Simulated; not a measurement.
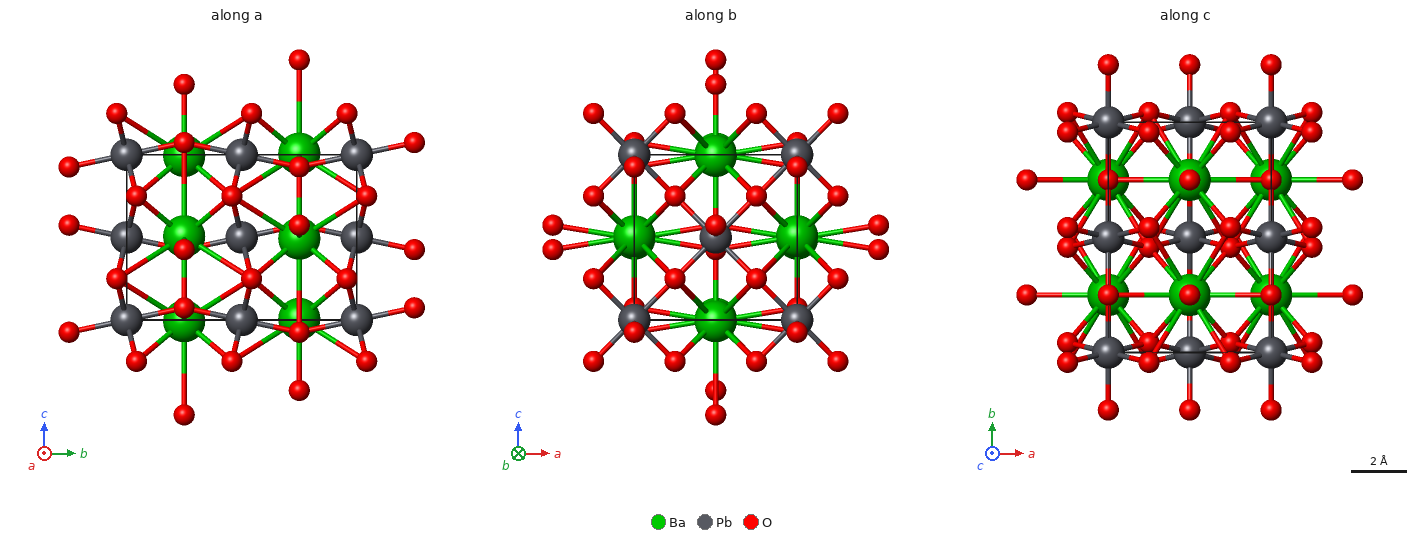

Shown here is a ball-and-stick view of the crystal, taken along the a axis, along the b axis and along the c axis. The outline marks the conventional unit cell. Some neighbours outside the box are added.

Cell dimensions are a = 6.022 Å, b = 8.514 Å, c = 6.111 Å, α = 90.00°, β = 90.00°, γ = 90.00°.

Sticks mark Ba–O up to 3.47 Å, O–Pb up to 2.74 Å (cut-off distances).

The composition is BaPbO$_{3}$.

> To which lattice type does it belong?

Body-centred orthorhombic.

> Give the space group.

Imma (No. 74), with Ba on 4e, Pb on 4a, O on 8g and O on 4e.

The cell started as a structure listed in the Materials Project. Earlier steps of the study may have refined or changed the cell and positions. It went into a calculation with the program.

Run time: the PBEsol phonon run behind this took 9.2 min of wall time on 4 threads of Intel Xeon at 2.5 GHz (Skylake/Cascade Lake), with a peak memory of 2 GiB. The host was shared, so the time is rough. The program was a development build.
